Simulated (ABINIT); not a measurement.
**Run report: Ta, band-structure run (part 2 of 2)**

The same run, continued: Ta (Im-3m, 1 atom in the cell); Kohn-Sham DFT of a periodic cell, LDA, HGH LDA, no spin polarisation (ABINIT 10.8.3); cutoff 435.38 eV, 11×11×11 k-mesh, fermi-dirac of 0.05 eV. The structure derives from an entry of the Crystallography Open Database.

Geometry of the input (Å; fractional positions):
```
-1.6513  1.6513  1.6513
1.6513  -1.6513  1.6513
1.6513  1.6513  -1.6513
Ta 0.0000  0.0000  0.0000
```

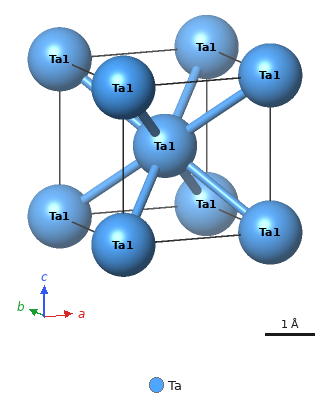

*The structure as given in the input (ball-and-stick view of the cell 2 times as large as that of the calculation, set on its symmetry axes, seen slightly off an axis; atoms are numbered from 1 in the order of the input).*

Log, continued
```
================================================================================
 Non-SCF case, kpt    1 (  0.00000  0.00000  0.00000), residuals and eigenvalues=
  4.10E-13  1.92E-14  2.56E-14  1.33E-13  1.08E-13  4.78E-13  1.73E-13  2.04E-13
  3.01E-13  8.76E-07  2.90E-05
 -2.0270E-01  1.1371E-01  1.1371E-01  1.1371E-01  2.4056E-01  2.4056E-01
  7.0111E-01  7.0111E-01  7.0111E-01  1.0551E+00  1.0551E+00
 Non-SCF case, kpt    2 (  0.07143 -0.07143  0.07143), residuals and eigenvalues=
  6.07E-14  1.49E-14  2.93E-13  1.71E-14  2.19E-13  7.68E-13  8.89E-13  7.31E-13
  3.13E-13  6.27E-08  1.03E-06
 -1.8692E-01  1.1207E-01  1.1207E-01  1.2200E-01  2.1488E-01  2.4998E-01
  7.3033E-01  7.3033E-01  7.3138E-01  9.1394E-01  1.0384E+00
 Non-SCF case, kpt    3 (  0.14286 -0.14286  0.14286), residuals and eigenvalues=
  1.77E-13  3.23E-13  8.20E-13  3.57E-13  1.70E-13  3.74E-13  7.22E-13  1.89E-13
  4.03E-13  3.25E-12  5.85E-13
 -1.4276E-01  1.1209E-01  1.1209E-01  1.4630E-01  1.5653E-01  2.7204E-01
  7.5623E-01  7.9949E-01  8.0904E-01  8.0904E-01  9.8726E-01
 Non-SCF case, kpt    4 (  0.21429 -0.21429  0.21429), residuals and eigenvalues=
  2.97E-13  4.78E-13  3.76E-13  8.82E-13  1.99E-13  7.30E-13  5.74E-13  2.92E-13
  8.49E-13  5.78E-12  1.75E-13
 -8.0935E-02  9.1819E-02  1.2333E-01  1.2333E-01  1.8475E-01  2.8358E-01
  6.6268E-01  8.5754E-01  8.5754E-01  8.7253E-01  9.6708E-01
 Non-SCF case, kpt    5 (  0.28571 -0.28571  0.28571), residuals and eigenvalues=
  2.33E-14  5.75E-14  7.23E-14  1.86E-13  4.10E-13  1.42E-13  1.36E-13  2.18E-13
  6.72E-13  3.82E-08  4.61E-04
 -2.5754E-02  3.4672E-02  1.5309E-01  1.5309E-01  2.3347E-01  2.7207E-01
  6.7114E-01  7.5292E-01  7.5292E-01  9.3589E-01  1.0966E+00
 Non-SCF case, kpt    6 (  0.35714 -0.35714  0.35714), residuals and eigenvalues=
  3.99E-14  1.08E-13  1.98E-14  2.61E-14  1.01E-13  3.89E-14  8.21E-14  1.22E-13
  2.83E-13  5.65E-08  2.96E-09
 -1.3541E-02 -8.7502E-03  2.0472E-01  2.0472E-01  2.8524E-01  2.9522E-01
  6.2524E-01  6.2524E-01  7.2856E-01  9.8590E-01  9.9643E-01
 Non-SCF case, kpt    7 (  0.42857 -0.42857  0.42857), residuals and eigenvalues=
  1.15E-13  1.75E-13  6.97E-13  8.82E-13  7.59E-13  3.74E-13  2.59E-13  2.83E-13
  6.35E-13  4.84E-07  1.32E-04
 -3.5632E-02 -3.3490E-02  2.7751E-01  2.7751E-01  3.2765E-01  3.6728E-01
  5.0133E-01  5.0133E-01  7.1108E-01  9.9390E-01  1.0191E+00
 Non-SCF case, kpt    8 (  0.50000 -0.50000  0.50000), residuals and eigenvalues=
  1.91E-13  4.34E-13  2.91E-13  1.83E-13  3.66E-13  1.79E-13  1.91E-13  6.27E-13
  5.72E-13  1.49E-09  1.14E-04
 -4.4714E-02 -4.4714E-02  3.4464E-01  3.4464E-01  3.4464E-01  4.1636E-01
  4.1636E-01  4.1636E-01  6.6502E-01  1.0308E+00  1.0309E+00
 Non-SCF case, kpt    9 (  0.40000 -0.40000  0.50000), residuals and eigenvalues=
  1.61E-13  2.97E-13  1.69E-13  2.52E-13  1.66E-13  6.33E-14  5.66E-13  8.06E-13
  3.62E-13  4.30E-07  9.71E-07
 -3.5588E-02 -3.3575E-02  2.6631E-01  2.6697E-01  3.4796E-01  4.1409E-01
  4.5723E-01  4.9149E-01  7.2026E-01  9.9795E-01  1.0108E+00
 Non-SCF case, kpt   10 (  0.30000 -0.30000  0.50000), residuals and eigenvalues=
  1.76E-13  1.44E-13  1.67E-13  6.90E-13  5.87E-13  8.76E-13  1.09E-13  7.39E-13
  2.05E-13  2.55E-09  1.43E-07
 -1.7264E-02 -1.0995E-03  1.7146E-01  1.7819E-01  3.5689E-01  4.0149E-01
  4.8751E-01  5.7812E-01  7.9786E-01  9.4553E-01  9.8780E-01
 Non-SCF case, kpt   11 (  0.20000 -0.20000  0.50000), residuals and eigenvalues=
  1.73E-14  3.56E-14  1.78E-13  2.70E-14  1.72E-14  1.32E-13  3.56E-13  2.13E-13
  7.97E-13  1.00E-09  4.75E-08
 -2.4128E-02  4.9505E-02  9.6109E-02  1.5724E-01  3.6699E-01  3.6846E-01
  5.0857E-01  6.4551E-01  7.3320E-01  9.2581E-01  1.0718E+00
 Non-SCF case, kpt   12 (  0.10000 -0.10000  0.50000), residuals and eigenvalues=
  2.14E-14  2.66E-13  1.15E-13  1.08E-13  4.62E-14  4.99E-13  9.24E-13  1.57E-13
  1.16E-13  6.52E-09  2.18E-04
 -5.5147E-02  4.8301E-02  1.1014E-01  2.0142E-01  3.1180E-01  3.7828E-01
  5.2388E-01  6.2262E-01  6.9058E-01  9.4961E-01  1.1471E+00
 Non-SCF case, kpt   13 (  0.00000  0.00000  0.50000), residuals and eigenvalues=
  8.63E-13  2.22E-13  1.51E-14  2.05E-13  1.45E-13  6.15E-13  3.17E-13  7.07E-13
  4.19E-13  2.74E-10  1.19E-04
 -6.9333E-02  3.1958E-02  1.4859E-01  2.3386E-01  2.7376E-01  3.8216E-01
  5.3030E-01  5.6737E-01  7.0720E-01  9.7577E-01  1.1301E+00
 Non-SCF case, kpt   14 (  0.00000  0.00000  0.40000), residuals and eigenvalues=
  9.90E-14  4.90E-13  4.66E-13  3.56E-13  2.71E-13  2.37E-13  1.17E-13  6.91E-13
  5.54E-13  6.27E-06  2.53E-04
 -7.2271E-02  3.8309E-02  1.1527E-01  2.3605E-01  2.6699E-01  3.3555E-01
  5.7410E-01  5.9320E-01  7.6561E-01  1.0084E+00  1.0528E+00
 Non-SCF case, kpt   15 (  0.00000  0.00000  0.30000), residuals and eigenvalues=
  1.26E-13  3.56E-14  7.08E-13  7.16E-13  5.02E-13  8.97E-13  6.05E-13  5.69E-13
  6.98E-13  4.63E-11  5.08E-09
 -9.6727E-02  5.6060E-02  8.5124E-02  2.2453E-01  2.5141E-01  2.5411E-01
  6.5802E-01  6.7608E-01  8.7872E-01  9.2234E-01  9.5173E-01
 Non-SCF case, kpt   16 (  0.00000  0.00000  0.20000), residuals and eigenvalues=
  2.68E-14  3.13E-14  3.77E-14  5.69E-13  9.17E-13  4.03E-13  1.00E-13  4.14E-13
  5.56E-13  4.18E-11  1.95E-09
 -1.4581E-01  8.0801E-02  9.5838E-02  1.7784E-01  2.1442E-01  2.4479E-01
  7.2007E-01  7.7552E-01  8.0849E-01  8.9376E-01  9.2779E-01
 Non-SCF case, kpt   17 (  0.00000  0.00000  0.10000), residuals and eigenvalues=
  9.65E-13  3.96E-13  4.26E-13  1.26E-14  5.59E-13  7.74E-13  3.25E-13  3.89E-13
  4.45E-13  1.61E-08  7.74E-07
 -1.8732E-01  1.0391E-01  1.1067E-01  1.3012E-01  2.2647E-01  2.4115E-01
  7.1473E-01  7.2973E-01  7.4166E-01  9.5799E-01  9.7853E-01
 Non-SCF case, kpt   18 (  0.00000  0.00000  0.00000), residuals and eigenvalues=
  4.10E-13  1.92E-14  2.56E-14  1.33E-13  1.08E-13  4.78E-13  1.73E-13  2.04E-13
  3.01E-13  8.76E-07  2.90E-05
 -2.0270E-01  1.1371E-01  1.1371E-01  1.1371E-01  2.4056E-01  2.4056E-01
  7.0111E-01  7.0111E-01  7.0111E-01  1.0551E+00  1.0551E+00
 Non-SCF case, kpt   19 (  0.04167  0.04167  0.04167), residuals and eigenvalues=
  2.50E-13  5.18E-13  5.61E-14  7.06E-14  1.00E-12  1.34E-13  1.15E-13  7.97E-13
  1.89E-13  2.25E-10  1.02E-04
 -1.8671E-01  1.0536E-01  1.0536E-01  1.3384E-01  2.3395E-01  2.3395E-01
  7.1164E-01  7.3802E-01  7.3802E-01  9.7979E-01  9.7994E-01
 Non-SCF case, kpt   20 (  0.08333  0.08333  0.08333), residuals and eigenvalues=
  1.91E-13  7.45E-14  6.90E-14  2.31E-13  4.59E-13  4.50E-13  6.28E-13  2.80E-13
  3.35E-13  7.88E-11  2.03E-13
 -1.4287E-01  8.0803E-02  8.0803E-02  1.9389E-01  2.3155E-01  2.3155E-01
  7.4323E-01  7.7388E-01  7.7388E-01  8.6753E-01  9.6575E-01
 Non-SCF case, kpt   21 (  0.12500  0.12500  0.12500), residuals and eigenvalues=
  5.79E-14  1.81E-13  5.60E-14  6.53E-13  6.99E-13  3.51E-13  3.34E-13  1.68E-13
  3.68E-13  1.70E-12  8.01E-06
 -8.1175E-02  5.2473E-02  5.2473E-02  2.4353E-01  2.4353E-01  2.8927E-01
  7.0126E-01  7.2194E-01  7.2194E-01  7.9587E-01  1.1009E+00
 Non-SCF case, kpt   22 (  0.16667  0.16667  0.16667), residuals and eigenvalues=
  1.25E-14  1.57E-13  7.32E-13  9.14E-14  1.40E-13  3.09E-13  7.23E-13  2.78E-13
  9.61E-14  2.02E-11  3.07E-05
 -1.4094E-02  3.5012E-02  3.5012E-02  2.6105E-01  2.6105E-01  4.0335E-01
  5.3310E-01  6.6363E-01  6.6363E-01  8.6954E-01  1.1048E+00
 Non-SCF case, kpt   23 (  0.20833  0.20833  0.20833), residuals and eigenvalues=
  1.45E-13  3.05E-13  6.82E-14  3.12E-13  3.09E-13  2.76E-13  2.60E-13  1.11E-13
  9.62E-13  3.19E-08  1.42E-04
  3.2832E-02  3.2832E-02  3.8171E-02  2.7480E-01  2.7480E-01  4.0312E-01
  5.0675E-01  6.1935E-01  6.1935E-01  9.6422E-01  1.1173E+00
 Non-SCF case, kpt   24 (  0.25000  0.25000  0.25000), residuals and eigenvalues=
  1.90E-13  1.73E-13  1.32E-13  7.32E-13  2.62E-13  5.99E-13  7.97E-13  7.08E-13
  3.18E-13  4.36E-07  5.77E-07
  4.1925E-02  4.1925E-02  4.1925E-02  2.7996E-01  2.7996E-01  3.5707E-01
  5.8304E-01  5.8304E-01  5.8304E-01  1.0799E+00  1.0799E+00
 Non-SCF case, kpt   25 (  0.29167  0.12500  0.29167), residuals and eigenvalues=
  3.00E-14  1.69E-13  3.61E-13  5.63E-13  1.23E-13  1.58E-14  7.44E-14  8.70E-13
  1.63E-13  3.40E-09  1.90E-09
  1.0619E-02  5.2484E-02  5.2484E-02  2.7387E-01  2.7387E-01  3.8178E-01
  5.5523E-01  5.5523E-01  6.5413E-01  1.0076E+00  1.0076E+00
 Non-SCF case, kpt   26 (  0.33333  0.00000  0.33333), residuals and eigenvalues=
  5.89E-14  1.16E-13  3.89E-13  2.33E-13  4.19E-14  5.56E-13  2.43E-13  7.18E-14
  2.20E-13  6.73E-12  3.08E-11
  1.9747E-05  5.1320E-02  5.1320E-02  2.5940E-01  2.5940E-01  4.1847E-01
  5.4658E-01  5.4658E-01  7.4532E-01  9.4429E-01  9.4429E-01
 Non-SCF case, kpt   27 (  0.37500 -0.12500  0.37500), residuals and eigenvalues=
  3.60E-14  7.64E-13  1.32E-13  3.06E-13  4.17E-13  5.56E-13  4.49E-13  3.90E-14
  8.40E-13  8.85E-11  4.78E-10
  2.9010E-02  2.9010E-02  3.5177E-02  2.5609E-01  2.5609E-01  4.4743E-01
  5.4042E-01  5.4042E-01  8.3751E-01  9.2013E-01  9.2013E-01
 Non-SCF case, kpt   28 (  0.41667 -0.25000  0.41667), residuals and eigenvalues=
  3.68E-14  3.84E-13  9.37E-13  3.38E-13  1.02E-13  1.20E-13  6.52E-13  8.87E-13
  9.64E-13  3.12E-13  1.00E-09
 -5.6521E-03 -5.6521E-03  1.1899E-01  2.7634E-01  2.7634E-01  4.6708E-01
  5.0743E-01  5.0743E-01  8.3305E-01  9.4890E-01  9.4890E-01
 Non-SCF case, kpt   29 (  0.45833 -0.37500  0.45833), residuals and eigenvalues=
  4.31E-13  7.41E-13  1.15E-14  7.00E-13  3.52E-13  9.48E-14  3.90E-13  8.84E-13
  1.10E-13  3.07E-10  3.61E-07
 -3.4093E-02 -3.4093E-02  2.4065E-01  3.1423E-01  3.1423E-01  4.5367E-01
  4.5367E-01  4.6339E-01  7.2537E-01  1.0028E+00  1.0028E+00
 Non-SCF case, kpt   30 (  0.50000 -0.50000  0.50000), residuals and eigenvalues=
  1.91E-13  4.34E-13  2.91E-13  1.83E-13  3.66E-13  1.79E-13  1.91E-13  6.27E-13
  5.72E-13  1.49E-09  1.14E-04
 -4.4714E-02 -4.4714E-02  3.4464E-01  3.4464E-01  3.4464E-01  4.1636E-01
  4.1636E-01  4.1636E-01  6.6502E-01  1.0308E+00  1.0309E+00

--- !ResultsGS
iteration_state: {dtset: 2, }
comment   : Summary of ground state results
lattice_vectors:
- [ -3.1204670,   3.1204670,   3.1204670, ]
- [  3.1204670,  -3.1204670,   3.1204670, ]
- [  3.1204670,   3.1204670,  -3.1204670, ]
lattice_lengths: [   5.40481,    5.40481,    5.40481, ]
lattice_angles: [109.471, 109.471, 109.471, ] # degrees, (23, 13, 12)
lattice_volume:   1.2153987E+02
convergence: {deltae:  0.000E+00, res2:  0.000E+00, residm:  9.996E-13, diffor:  0.000E+00, }
etotal    :  -5.10292871E+00
entropy   :   0.00000000E+00
fermie    :   8.88903338E-02
cartesian_stress_tensor: null
pressure_GPa: null
xred      :
- [  0.0000E+00,   0.0000E+00,   0.0000E+00, Ta]
cartesian_forces: null
force_length_stats: {min: null, max: null, mean: null, }
...

 Integrated electronic density in atomic spheres:
 ------------------------------------------------
 Atom  Sphere_radius  Integrated_density
    1        2.00000          1.75789004
================================================================================

 ----iterations are completed or convergence reached----

 Mean square residual over all n,k,spin=   33.942E-14; max=  99.959E-14
 reduced coordinates (array xred) for    1 atoms
       0.000000000000      0.000000000000      0.000000000000

 cartesian coordinates (angstrom) at end:
    1      0.00000000000000     0.00000000000000     0.00000000000000
 length scales=  1.889726125908  1.889726125908  1.889726125908 bohr
              =  1.000000000000  1.000000000000  1.000000000000 angstroms
 Eigenvalues (   eV  ) for nkpt=  30  k points:
 kpt#   1, nband= 11, wtk=  1.00000, kpt=  0.0000  0.0000  0.0000 (reduced coord)
  -5.51564    3.09421    3.09421    3.09421    6.54604    6.54604   19.07815   19.07815
  19.07815   28.71016   28.71070
 kpt#   2, nband= 11, wtk=  1.00000, kpt=  0.0714 -0.0714  0.0714 (reduced coord)
  -5.08635    3.04954    3.04954    3.31971    5.84731    6.80236   19.87319   19.87319
  19.90176   24.86953   28.25559
 kpt#   3, nband= 11, wtk=  1.00000, kpt=  0.1429 -0.1429  0.1429 (reduced coord)
  -3.88466    3.05019    3.05019    3.98101    4.25933    7.40258   20.57795   21.75530
  22.01507   22.01507   26.86482
 kpt#   4, nband= 11, wtk=  1.00000, kpt=  0.2143 -0.2143  0.2143 (reduced coord)
  -2.20235    2.49853    3.35606    3.35606    5.02719    7.71654   18.03232   23.33481
  23.33481   23.74262   26.31555
 kpt#   5, nband= 11, wtk=  1.00000, kpt=  0.2857 -0.2857  0.2857 (reduced coord)
  -0.70080    0.94346    4.16567    4.16567    6.35314    7.40346   18.26275   20.48798
  20.48798   25.46687   29.83888
 kpt#   6, nband= 11, wtk=  1.00000, kpt=  0.3571 -0.3571  0.3571 (reduced coord)
  -0.36848   -0.23810    5.57061    5.57061    7.76184    8.03332   17.01373   17.01373
  19.82506   26.82759   27.11426
 kpt#   7, nband= 11, wtk=  1.00000, kpt=  0.4286 -0.4286  0.4286 (reduced coord)
  -0.96960   -0.91132    7.55148    7.55148    8.91589    9.99413   13.64181   13.64181
  19.34951   27.04532   27.72977
 kpt#   8, nband= 11, wtk=  1.00000, kpt=  0.5000 -0.5000  0.5000 (reduced coord)
  -1.21673   -1.21673    9.37810    9.37810    9.37810   11.32966   11.32966   11.32966
  18.09609   28.04932   28.05167
 kpt#   9, nband= 11, wtk=  1.00000, kpt=  0.4000 -0.4000  0.5000 (reduced coord)
  -0.96841   -0.91362    7.24665    7.26470    9.46846   11.26798   12.44176   13.37422
  19.59919   27.15561   27.50656
 kpt#  10, nband= 11, wtk=  1.00000, kpt=  0.3000 -0.3000  0.5000 (reduced coord)
  -0.46978   -0.02992    4.66566    4.84882    9.71154   10.92523   13.26580   15.73133
  21.71077   25.72907   26.87950
 kpt#  11, nband= 11, wtk=  1.00000, kpt=  0.2000 -0.2000  0.5000 (reduced coord)
  -0.65655    1.34711    2.61526    4.27885    9.98639   10.02619   13.83889   17.56516
  19.95130   25.19260   29.16568
 kpt#  12, nband= 11, wtk=  1.00000, kpt=  0.1000 -0.1000  0.5000 (reduced coord)
  -1.50063    1.31433    2.99713    5.48102    8.48452   10.29356   14.25549   16.94241
  18.79157   25.84028   31.21519
 kpt#  13, nband= 11, wtk=  1.00000, kpt=  0.0000  0.0000  0.5000 (reduced coord)
  -1.88664    0.86962    4.04322    6.36356    7.44926   10.39899   14.43025   15.43888
  19.24377   26.55214   30.75158
 kpt#  14, nband= 11, wtk=  1.00000, kpt=  0.0000  0.0000  0.4000 (reduced coord)
  -1.96659    1.04244    3.13679    6.42317    7.26511    9.13088   15.62217   16.14170
  20.83337   27.43916   28.64891
 kpt#  15, nband= 11, wtk=  1.00000, kpt=  0.0000  0.0000  0.3000 (reduced coord)
  -2.63207    1.52547    2.31633    6.10980    6.84115    6.91482   17.90551   18.39699
  23.91115   25.09802   25.89794
 kpt#  16, nband= 11, wtk=  1.00000, kpt=  0.0000  0.0000  0.2000 (reduced coord)
  -3.96757    2.19872    2.60790    4.83928    5.83454    6.66100   19.59413   21.10307
  22.00002   24.32045   25.24658
 kpt#  17, nband= 11, wtk=  1.00000, kpt=  0.0000  0.0000  0.1000 (reduced coord)
  -5.09732    2.82748    3.01139    3.54064    6.16263    6.56193   19.44868   19.85699
  20.18146   26.06820   26.62716
 kpt#  18, nband= 11, wtk=  1.00000, kpt=  0.0000  0.0000  0.0000 (reduced coord)
  -5.51564    3.09421    3.09421    3.09421    6.54604    6.54604   19.07815   19.07815
  19.07815   28.71016   28.71070
 kpt#  19, nband= 11, wtk=  1.00000, kpt=  0.0417  0.0417  0.0417 (reduced coord)
  -5.08056    2.86705    2.86705    3.64194    6.36603    6.36603   19.36470   20.08262
  20.08262   26.66157   26.66560
 kpt#  20, nband= 11, wtk=  1.00000, kpt=  0.0833  0.0833  0.0833 (reduced coord)
  -3.88766    2.19876    2.19876    5.27598    6.30091    6.30091   20.22427   21.05832
  21.05832   23.60657   26.27947
 kpt#  21, nband= 11, wtk=  1.00000, kpt=  0.1250  0.1250  0.1250 (reduced coord)
  -2.20887    1.42787    1.42787    6.62667    6.62667    7.87143   19.08216   19.64496
  19.64496   21.65664   29.95717
 kpt#  22, nband= 11, wtk=  1.00000, kpt=  0.1667  0.1667  0.1667 (reduced coord)
  -0.38352    0.95272    0.95272    7.10364    7.10364   10.97580   14.50632   18.05840
  18.05840   23.66137   30.06228
 kpt#  23, nband= 11, wtk=  1.00000, kpt=  0.2083  0.2083  0.2083 (reduced coord)
   0.89340    0.89340    1.03868    7.47773    7.47773   10.96945   13.78949   16.85334
  16.85334   26.23769   30.40439
 kpt#  24, nband= 11, wtk=  1.00000, kpt=  0.2500  0.2500  0.2500 (reduced coord)
   1.14082    1.14082    1.14082    7.61797    7.61797    9.71636   15.86531   15.86531
  15.86531   29.38422   29.38423
 kpt#  25, nband= 11, wtk=  1.00000, kpt=  0.2917  0.1250  0.2917 (reduced coord)
   0.28896    1.42817    1.42817    7.45248    7.45248   10.38876   15.10853   15.10853
  17.79988   27.41692   27.41692
 kpt#  26, nband= 11, wtk=  1.00000, kpt=  0.3333  0.0000  0.3333 (reduced coord)
   0.00054    1.39648    1.39648    7.05864    7.05864   11.38726   14.87330   14.87330
  20.28107   25.69535   25.69535
 kpt#  27, nband= 11, wtk=  1.00000, kpt=  0.3750 -0.1250  0.3750 (reduced coord)
   0.78939    0.78939    0.95720    6.96868    6.96868   12.17532   14.70565   14.70565
  22.78973   25.03807   25.03807
 kpt#  28, nband= 11, wtk=  1.00000, kpt=  0.4167 -0.2500  0.4167 (reduced coord)
  -0.15380   -0.15380    3.23792    7.51956    7.51956   12.70990   13.80785   13.80785
  22.66839   25.82098   25.82098
 kpt#  29, nband= 11, wtk=  1.00000, kpt=  0.4583 -0.3750  0.4583 (reduced coord)
  -0.92771   -0.92771    6.54844    8.55057    8.55057   12.34494   12.34494   12.60952
  19.73833   27.28630   27.28631
 kpt#  30, nband= 11, wtk=  1.00000, kpt=  0.5000 -0.5000  0.5000 (reduced coord)
  -1.21673   -1.21673    9.37810    9.37810    9.37810   11.32966   11.32966   11.32966
  18.09609   28.04932   28.05167

== END DATASET(S) ==============================================================
================================================================================

 -outvars: echo values of variables after computation  --------
            acell      1.8897261259E+00  1.8897261259E+00  1.8897261259E+00 Bohr
           etotal1    -5.1029287078E+00
            fcart1    -0.0000000000E+00 -0.0000000000E+00 -0.0000000000E+00
            rprim     -1.6512800000E+00  1.6512800000E+00  1.6512800000E+00
                       1.6512800000E+00 -1.6512800000E+00  1.6512800000E+00
                       1.6512800000E+00  1.6512800000E+00 -1.6512800000E+00
           strten1     3.3917153365E-04  3.3917153365E-04  3.3917153365E-04
                       0.0000000000E+00  0.0000000000E+00  0.0000000000E+00
 Calculation completed.
```

Results in brief

- outcome: converged
- space group (tolerance 0.01 Å): Im-3m (229)
- electrons treated: 5
- free energy: −138.8578 eV
- Fermi energy: 2.419 eV
- gap on the k-point mesh: none (metallic)
- pressure: −9.98 GPa
- largest force (length of the vector): under 0.001 eV/Å

Notes

Spin–orbit coupling is left out, which matters for Ta. The cell is under a tension of 10.0 GPa at this level, so it is not at its volume of zero pressure.

Hardware: one thread of AMD EPYC 7R43 (Zen 3). The host was shared with other jobs.
